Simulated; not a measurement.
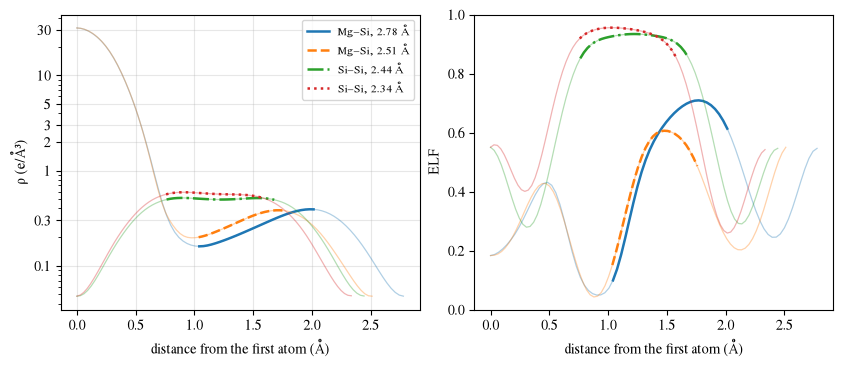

Figure. MgSi₃₂ (cell charge +2, with a compensating background) (cell with a defect). Valence charge density (pseudo) and electron localisation function along straight lines between neighbouring atoms. Thin, pale parts lie inside the atomic spheres.

Computed with DFT PBE, scalar-relativistic, plane waves, PAW.

In a PAW calculation such maps are meaningful between the atoms, not at the nuclei.

Input

```
crystal:
  lattice:
    - [5.470093659, -5.470093659, -5.470093659]
    - [-5.470093659, -5.470093659, 5.470093659]
    - [-5.470093659, 5.470093659, -5.470093659]
  atoms:
    - { symbol: Si, position: [0.5, 0.75, 0.0] }
    - { symbol: Si, position: [0.5, 0.0, 0.75] }
    - { symbol: Si, position: [0.5, 0.25, 0.5] }
    - { symbol: Si, position: [0.25, 0.75, 0.25] }
    - { symbol: Si, position: [0.5, 0.5, 0.25] }
    - { symbol: Si, position: [0.25, 0.0, 0.0] }
    - { symbol: Si, position: [0.25, 0.25, 0.75] }
    - { symbol: Si, position: [0.0, 0.75, 0.5] }
    - { symbol: Si, position: [0.25, 0.5, 0.5] }
    - { symbol: Si, position: [0.0, 0.0, 0.25] }
    - { symbol: Si, position: [0.0, 0.25, 0.0] }
    - { symbol: Si, position: [0.75, 0.75, 0.75] }
    - { symbol: Si, position: [0.0, 0.5, 0.75] }
    - { symbol: Si, position: [0.75, 0.0, 0.5] }
    - { symbol: Si, position: [0.75, 0.25, 0.25] }
    - { symbol: Si, position: [0.75, 0.5, 0.0] }
    - { symbol: Si, position: [0.25, 0.75, 0.0] }
    - { symbol: Si, position: [0.25, 1.0, 0.75] }
    - { symbol: Si, position: [0.25, 0.25, 0.5] }
    - { symbol: Si, position: [0.0, 0.75, 0.25] }
    - { symbol: Si, position: [0.25, 0.5, 0.25] }
    - { symbol: Si, position: [1.0, 1.0, 1.0] }
    - { symbol: Si, position: [0.0, 0.25, 0.75] }
    - { symbol: Si, position: [0.75, 0.75, 0.5] }
    - { symbol: Si, position: [0.0, 0.5, 0.5] }
    - { symbol: Si, position: [0.75, 1.0, 0.25] }
    - { symbol: Si, position: [0.75, 0.25, 0.0] }
    - { symbol: Si, position: [0.5, 0.75, 0.75] }
    - { symbol: Si, position: [0.75, 0.5, 0.75] }
    - { symbol: Si, position: [0.5, 1.0, 0.5] }
    - { symbol: Si, position: [0.5, 0.25, 0.25] }
    - { symbol: Si, position: [0.5, 0.5, 0.0] }
    - { symbol: Mg, position: [0.5061337155, 0.496099977, 0.5129661686] }
total_charge: 2
basis:
  ecutwfc: 420
  xc_grid: 2
kpoints:
  mp_grid: { grid: [2, 2, 2], shift: [0.5, 0.5, 0.5] }
hamiltonian:
  xc: pbe
scf:
  occupations: { method: gaussian, width: 0.02 }
output:
  forces: true
  stress: false
  eigenvalues: true
  write_density: true
  write_potential: true
  elf: true
  volumetric_format: npy
relax:
  adjacent_minimum: "off"
  f_tol: 0.02
  max_steps: 60
```

Run with:

```sh
dft run input.yaml --threads 4 --pin off --max-ram 10240MiB --backend cpu --events-out ev --progress --plain --runs-dir out
```

The fields are those of the run's last geometry, not of the input's.

What can be read from the curves?

Mg–Si (2.78 Å): the density is about 0.22 e/Å³ at the midpoint; the ELF peaks at about 0.70 in the valence shell of Si, 1.0 Å from its nucleus, and is about 0.55 at the midpoint.
Mg–Si (2.51 Å): ρ at the midpoint is about 0.25 e/Å³; the ELF peaks at about 0.60 in the valence shell of Si, 1.0 Å from its nucleus, and is about 0.50 at the midpoint.
Si–Si (2.44 Å): ρ at the midpoint is about 0.5 e/Å³; the ELF peaks at about 0.95 between the atoms.
Si–Si (2.34 Å): ρ is about 0.57 e/Å³ halfway; the ELF peaks at about 0.95 between the atoms.

Run time: a run of the PBE relaxation behind this (33 atoms in its input) needed 60 s of wall time on 4 threads of Arm Neoverse V1, with a peak memory of 1.5 GiB. The host was shared, so the time is rough. The program was a development build.
